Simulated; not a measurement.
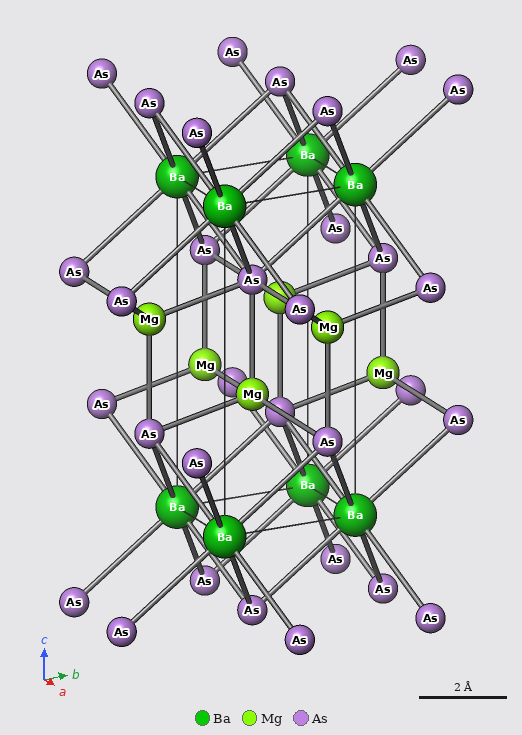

Structure drawing (ball-and-stick), viewed slightly off an axis. The box is the conventional unit cell; atoms on or close to its faces, edges and corners are drawn wherever they repeat. Bonded atoms from the next cells complete the picture.

BaMg2As2, CaAl₂Si₂ type, space group P-3m1 (No. 164), a = 4.270 Å, b = 4.270 Å, c = 7.756 Å, α = 90.00°, β = 90.00°, γ = 120.00°. Provenance: a structure listed in the Materials Project. The cell was then strained or its atoms displaced on purpose. It went into a calculation with the program.

This one geometry was computed with an electronic-structure code (DFT, plane waves, PAW) at three levels of theory: r2SCAN, PBE and HSE06. It was relaxed with r2SCAN and then strained.

> How does the band gap change with the level of theory?

PBE: a gap of 0.92 eV, indirect; r2SCAN: a gap of 1.27 eV, indirect; HSE06: a gap of 1.50 eV, indirect.

> Collect the results in a table.

| level | cutoff (eV) | k-mesh of the run's cell | gap (eV) | pressure (GPa) |
| --- | --- | --- | --- | --- |
| r2SCAN | 500 | 6×6×4 | 1.27 | 5.9 |
| PBE | 420 | 6×6×4 | 0.92 | 6.5 |
| HSE06 | 420 | 6×6×2 | 1.50 | 5.8 |

Gaps are taken on the k-mesh, the band path or extra points of each run.

Wall time of the runs with 5 atoms in the input: PBE single point, 2 s; r2SCAN single point, 4.6 s; HSE06 single point, 68 s. They ran on 4 threads of Arm Neoverse V2. Each time covers all that its run computed. The hosts were shared with other jobs. The program was a development build.
